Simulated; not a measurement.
System: CdI2-type HfTe2, space group P-3m1 (No. 164), 3 atoms in the cell.

```xyz
3
Lattice="3.9924 0.0000 0.0000 -1.9962 3.4575 0.0000 0.0000 0.0000 7.0324" Properties=species:S:1:pos:R:3 pbc="T T T"
Hf    0.0000    0.0000    0.0000
Te    1.9962    1.1525    5.2933
Te    0.0000    2.3050    1.7391
```

Level of theory: PBE, PseudoDojo stringent (PBE files), no spin polarisation, no spin-orbit coupling, 8×8×4 k mesh, 1796 eV cutoff, Fermi-Dirac smearing of 0.05 eV.

Predict the main features of the band structure. The path is Γ–M–K–Γ–A–L–H–A|L–M|K–H.

A metal: bands cross the Fermi level along this path. The last band that the electron count would fill rises to 0.29 eV above the Fermi level at Γ, leaving holes there, and the next band dips to 0.08 eV below it at L, holding electrons: an overlap of 0.37 eV. At M the nearest levels lie 1.29 eV below and 0.11 eV above the Fermi level.

Spin-orbit coupling is left out, which matters for Hf and Te. The cell is a database's computed one.

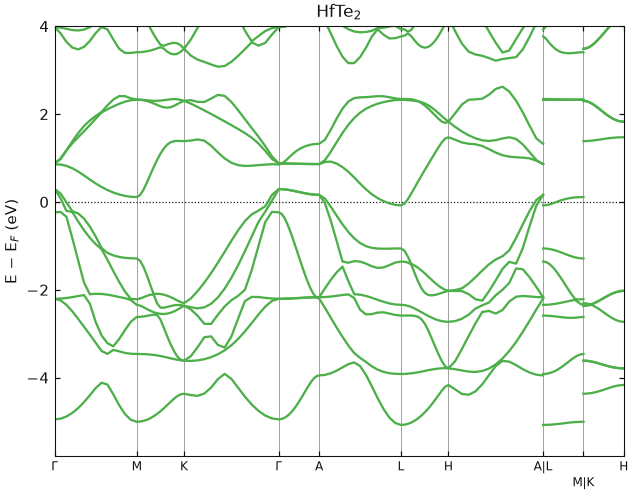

Band structure. Energies are counted from the Fermi level.

Cost: the PBE band structure behind this (3 atoms in its input) took 64 s on 2 threads of Intel Xeon at 2.8 GHz (Skylake/Cascade Lake), with a peak memory of 2.4 GiB. Command: `dft run input.yaml --threads 2 --pin off --max-ram 5120MiB --backend cpu --events-out ev --progress --plain --runs-dir out`. The host was shared with other jobs. The program was a development build.
